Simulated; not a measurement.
Single-point calculation of Ta2N

System: Ta2N (9 atoms in the cell).
Method: DFT PBE, scalar-relativistic, plane waves, PAW, no spin polarisation.

The structure derives from a Materials Project entry. It belongs to a series of runs on one base structure; here: structure listed in a database for this formula (P-31m, No. 162). Figures and captions count atoms from 1; the log counts them from 0 in places.

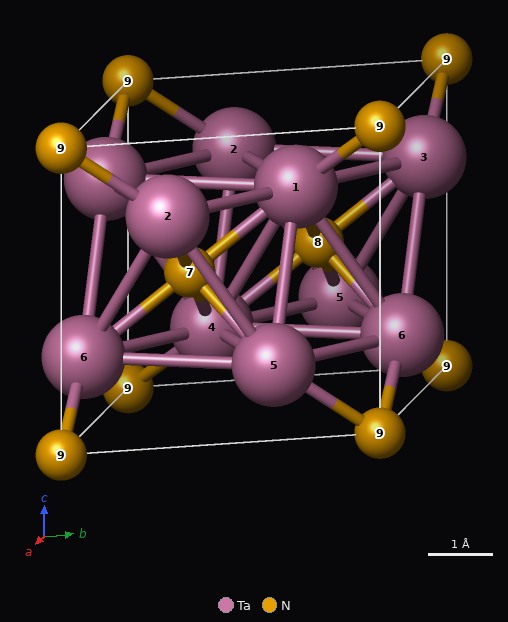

*The structure (ball-and-stick view of the cell of the calculation, seen slightly off an axis; atoms are numbered from 1 in the order of the input).*

## Input
```yaml
crystal:
  lattice:
    - [5.2965720514, 0.0, 0.0]
    - [-2.6482860257, 4.5869659495, 0.0]
    - [0.0, 0.0, 4.9391825701]
  atoms:
    - { symbol: Ta, position: [0.66636167, 0.66636167, 0.75361826] }
    - { symbol: Ta, position: [0.0, 0.33363833, 0.75361826] }
    - { symbol: Ta, position: [0.33363833, 0.0, 0.75361826] }
    - { symbol: Ta, position: [0.33363833, 0.33363833, 0.24638174] }
    - { symbol: Ta, position: [0.0, 0.66636167, 0.24638174] }
    - { symbol: Ta, position: [0.66636167, 0.0, 0.24638174] }
    - { symbol: "N", position: [0.66666667, 0.33333333, 0.5] }
    - { symbol: "N", position: [0.33333333, 0.66666667, 0.5] }
    - { symbol: "N", position: [0.0, 0.0, 0.0] }
basis:
  ecutwfc: 420
kpoints:
  mp_grid: { grid: [6, 6, 4] }
hamiltonian:
  xc: pbe
scf:
  occupations: { method: gaussian, width: 0.1 }
  lower_state_search: "off"
output:
  forces: true
  stress: true
  eigenvalues: true
```

Run on 1 thread of Intel Xeon (Granite Rapids), 32 GiB of memory available, shared host.

Command:
```bash
dft run input.yaml --threads 1 --pin off --max-ram 2560MiB --backend cpu --events-out ev --progress --plain --runs-dir out
```

## The program's output
```
Engine: dft, x86_64-unknown-linux-gnu
Pseudopotentials: kind: paw
Pseudopotential: Ta, paw, valence charge 13, recommended cutoff 420 eV (normal), Ta.paw
Pseudopotential: N, paw, valence charge 5, recommended cutoff 420 eV (normal), N.paw
Functional definition: PBE
  parameter kappa = 0.804
  parameter beta = 0.06672455060314922
  exchange = pbe_x(kappa = kappa, mu = beta*pi^2/3)
  correlation = pbe_c(beta = beta)
Crystal: 9 atoms, lattice volume = 119.998 Å³
Basis set: ecut = 420 eV, 2351 PW (Γ), exchange–correlation on 72×72×72 points (8 copies of the dense FFT grid, shifted against one another)
Bands: 56, of which v1, the nominal top of the filled ones, is band 47 counted from 1 (46 counted from 0)
Symmetry: 12 space group operations
Space group: P-31m (ITA 162), of the structure as read, at distance tolerance 4.9e-5 Å
k-points: 24 of 144
Non-local potential: Ta, projectors of the file, l = 0: 3, l = 1: 2, l = 2: 2, l = 3: 1
Non-local potential: N, projectors of the file, l = 0: 2, l = 1: 2, l = 2: 1
PAW form: soft (Blöchl's): semilocal exchange-correlation on the pseudo side does not see the compensation charge
PAW one-centre angular grid: Ta, 590 points (default); XC on 64 Gauss nodes
PAW one-centre angular grid: N, 110 points (default); XC on 64 Gauss nodes
Initial density: superposition of atomic densities (neutral atoms: chi_scale 0, normalization atom), corrected by the library's trained network
Initial wavefunctions: pseudopotential atomic-orbital guess
Functional: x = pbe(κ = 0.804, μ = 0.2195149727645171), c = pbe(β = 0.06672455060314922)
SCF iter   1: F=—  HF=-60753.797275 eV  |F-HF|=—  |Δ(HF+E_count)|=         —  Δρ=6.52e-3  dr2=4.58e-2  ethr=1.77e-3  ⟨swp⟩=6.1  Hψ=5275  notcnv=0
preconditioner: auto → Kerker (q_TF=auto, 2.615 Å⁻¹)  [metal: Δε(μ)=0.018 eV  Ē_g=7.945 eV  σ=0.100 eV  W_gap=0.10  n_scr=28 (ndim 8)  ℏωp=22.7 eV  f_vac=0.000  D(μ)=2.34/eV (n_scr^D=20)]
SCF iter   2: F=—  HF=-60753.792586 eV  |F-HF|=—  |Δ(HF+E_count)|=   4.69e-3  Δρ=3.70e-3  dr2=1.53e-2  ethr=4.92e-5  ⟨swp⟩=1.9  Hψ=1722  notcnv=0
SCF iter   3: F=—  HF=-60753.791241 eV  |F-HF|=—  |Δ(HF+E_count)|=   1.35e-3  Δρ=1.12e-3  dr2=2.24e-3  ethr=1.64e-5  ⟨swp⟩=2.0  Hψ=1508  notcnv=0
SCF iter   4: F=—  HF=-60753.790789 eV  |F-HF|=—  |Δ(HF+E_count)|=   4.52e-4  Δρ=3.03e-4  dr2=1.04e-4  ethr=2.41e-6  ⟨swp⟩=2.0  Hψ=1816  notcnv=0
SCF iter   5: F=—  HF=-60753.790774 eV  |F-HF|=—  |Δ(HF+E_count)|=   1.56e-5  Δρ=7.07e-5  dr2=5.40e-6  ethr=1.11e-7  ⟨swp⟩=2.0  Hψ=1813  notcnv=0
SCF iter   6: F=—  HF=-60753.790812 eV  |F-HF|=—  |Δ(HF+E_count)|=   3.84e-5  Δρ=1.86e-5  dr2=3.99e-7  ethr=5.80e-9  ⟨swp⟩=2.0  Hψ=1807  notcnv=0
SCF iter   7: F=—  HF=-60753.790812 eV  |F-HF|=—  |Δ(HF+E_count)|=   4.61e-8  Δρ=9.24e-6  dr2=1.03e-7  ethr=1.08e-10  ⟨swp⟩=11.5  Hψ=5703  notcnv=0
SCF iter   8: F=-60753.790812 eV  HF=-60753.790812 eV  |F-HF|=6.55e-10  |Δ(HF+E_count)|=   2.42e-8  Δρ=1.42e-6  dr2=1.99e-9  ethr=1.08e-10  ⟨swp⟩=4.0  Hψ=4076  notcnv=0
SCF 1 converged in 8 iterations: F = -60753.790812 eV  dr2 = 1.99e-9
  greatest PAW one-centre occupation: 0.999 electrons in one spin orbital (limit 2), on the Ta atom at site 5 (counted from 0), in its partial waves of l = 0
```

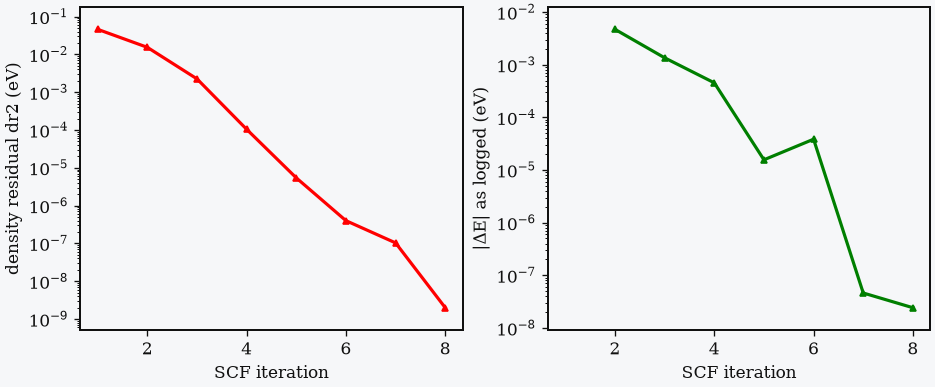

*Convergence of the self-consistent field: density residual dr2 and size of the energy change against the SCF iteration.*

The residual falls at every step.

```
SCF converged after 8 iterations
Free energy (F): -60753.790812 eV
Harris-Foulkes:  -60753.790812 eV  (|F-HF|=6.55e-10)
Internal energy: -60753.779505 eV  (E = F + TS)
E sigma→0 (E₀):  -60753.785158 eV
Entropy (-TS):   -0.011307 eV (-1.256 meV/atom)
Fermi energy:    19.833389 eV
--- Per-component energies (eV) ---
  E_band       = -502.128393
  E_kinetic    = 2599.291980
  E_local      = -3641.375244  (includes V_loc(G=0)·N_el)
  E_nonlocal   = 222.333469
  E_hartree    = 1258.078960
  E_xc         = -1496.229911
  E_vxc        = -1460.606433  (∫ρ·V_xc dr)
  E_paw        = -50763.148369  (= ΣΔE_a)
  E_vpaw       = -737.931194  (= ΣTr[D̂ρ^β])
  E_aug_tail   = 0.001268  (compensation charges beyond the density's cutoff)
  E_ewald      = -8932.731658
  E_smearing   = -0.011307  (= −TS)
  E_closure    = 0.000000  (closes the sum)
  Σ components = -60753.790812   (vs F -60753.790812, Δ=0.00e0)
--- Forces (eV/Å), atoms counted from 1 ---
  atom   1  Ta     0.01900315     0.03291442    -0.02591834
  atom   2  Ta     0.01900315    -0.03291442    -0.02591834
  atom   3  Ta    -0.03800629    -0.00000000    -0.02591834
  atom   4  Ta    -0.01900315    -0.03291442     0.02591834
  atom   5  Ta    -0.01900315     0.03291442     0.02591834
  atom   6  Ta     0.03800629     0.00000000     0.02591834
  atom   7  N     -0.00000000     0.00000000    -0.00000000
  atom   8  N      0.00000000    -0.00000000     0.00000000
  atom   9  N      0.00000000     0.00000000     0.00000000
  max |Σ_I F_I| component: 2.08e-17 eV/Å
--- Stress (GPa, compression-positive) ---
        2.929015      -0.000000      -0.000000
       -0.000000       2.929015       0.000000
       -0.000000       0.000000       2.573186
  P = ⅓ Tr σ = 2.8104 GPa (28.104 kbar)
--- Band table (eV; the first three rows and the last of 24) ---
  k-point 0: bands = ["-48.5332", "-48.4584", "-48.4451", "-48.4451", "-48.4450", "-48.4450", "-15.8192", "-15.4404", "-15.2827", "-15.2827", "-15.2568", "-15.2568", "-15.2122", "-15.1320", "-15.1030", "-15.0139", "-15.0139", "-14.9820", "-14.9820", "-14.7333", "-14.7333", "-14.6299", "-14.6299", "-14.5843", "2.0939", "3.4944", "4.0727", "11.3357", "12.6752", "12.6752", "12.9294", "12.9294", "13.5941", "13.5941", "13.6990", "13.8843", "14.0015", "16.7177", "17.2148", "17.2148", "17.9025", "17.9025", "18.2209", "19.0878", "19.3879", "19.3879", "19.4997", "19.7808", "19.7808", "20.5924", "20.5924", "21.6022", "21.6022", "22.7941", "22.8045", "23.4302"]
  k-point 1: bands = ["-48.5224", "-48.4693", "-48.4458", "-48.4458", "-48.4443", "-48.4443", "-15.7036", "-15.4571", "-15.4571", "-15.3941", "-15.2144", "-15.2117", "-15.2117", "-15.1523", "-15.1441", "-15.0206", "-15.0206", "-14.8646", "-14.8646", "-14.7083", "-14.7083", "-14.7083", "-14.6254", "-14.6254", "2.3857", "3.5150", "3.7912", "11.5141", "11.8100", "11.8100", "13.1018", "13.3341", "13.3341", "13.6298", "13.9909", "13.9909", "15.1906", "17.0296", "17.4622", "17.4622", "17.9157", "17.9157", "18.0387", "18.6235", "18.8330", "18.8330", "19.2930", "20.2935", "20.2935", "21.2877", "21.2877", "21.5062", "21.5062", "21.6568", "22.8790", "22.8790"]
  k-point 2: bands = ["-48.4995", "-48.4924", "-48.4461", "-48.4461", "-48.4440", "-48.4440", "-15.5362", "-15.5362", "-15.4617", "-15.4146", "-15.3027", "-15.2673", "-15.2673", "-15.2468", "-14.9738", "-14.9526", "-14.9526", "-14.9426", "-14.8197", "-14.8197", "-14.6935", "-14.6935", "-14.6075", "-14.6075", "2.9927", "3.1943", "3.5357", "11.4225", "11.4225", "11.7792", "12.6601", "13.2137", "13.2137", "13.5637", "14.4422", "14.4422", "16.9107", "16.9724", "17.4359", "17.6055", "17.6055", "18.0238", "18.1300", "18.1300", "18.4822", "18.4822", "18.9445", "20.5127", "20.5127", "20.7385", "21.9134", "21.9134", "22.0061", "22.0061", "22.6474", "22.6474"]
  k-point 23: bands = ["-48.4778", "-48.4778", "-48.4766", "-48.4473", "-48.4465", "-48.4465", "-15.6028", "-15.6028", "-15.5003", "-15.2848", "-15.2249", "-15.2249", "-15.1708", "-15.1139", "-15.1139", "-14.9498", "-14.9438", "-14.9438", "-14.8229", "-14.8229", "-14.8119", "-14.6567", "-14.6537", "-14.6537", "3.2078", "3.2078", "3.2605", "11.5935", "12.0849", "12.0849", "13.1216", "13.1216", "13.6528", "13.7308", "13.7308", "14.0322", "15.6586", "16.4301", "16.4301", "16.5864", "17.0870", "17.0870", "18.2455", "18.3167", "18.3167", "19.1756", "19.1756", "20.3543", "21.2253", "21.9049", "21.9049", "22.3691", "22.3943", "22.3943", "23.0721", "23.0721"]
```

## Summary

```csv
quantity,value
outcome,converged
space group (tolerance 0.01 Å),P-31m (162)
electrons treated,93
free energy,−60753.7908 eV
Fermi energy,19.833 eV
gap on the k-point mesh,none (metallic)
pressure,2.81 GPa
largest force (length of the vector),0.046 eV/Å
wall time,5.1 s
peak memory,0.46 GiB
```

Spin–orbit coupling is left out, which matters for Ta. The cell holds an odd number of electrons but the run has no spin polarisation.
